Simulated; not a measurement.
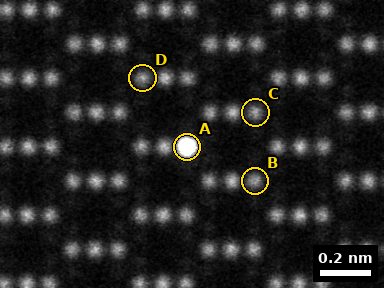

Dark-field STEM-like image of ScCuO2 (P6_3/mmc, No. 194) along [201]. Simulated incoherent Z contrast: every atom adds Z^1.7 spread by a probe of 0.50 Å full width; channelling and multiple scattering are left out. The probe carries 15 % of its weight in a tail 2.5 times as wide. Shot noise and a slight drift were added.

The sample is 1 repeat (13.0 Å) thick. One point defect was put into the perfect crystal, without relaxing the atoms around it. Brightness is counted from the darkest point of the image. Host structure: coordinates from a relaxation (final pressure about 5 GPa) with the program, DFT, PAW plane waves, r2scan.

**Which ringed column holds the defect, and does it scatter more or less than its equals?**

A; it scatters more. The column holds 1 atom (Cu) through the sample, and one Cu atom is replaced by Au, so its peak rises to about 545 % of that of its equals.

Run time: the run behind this (8 atoms in its input) took 4 min of wall time on 2 threads of Arm Neoverse N1, with a peak memory of 0.8 GiB. The host was shared, so the time is rough. The program was a development build.
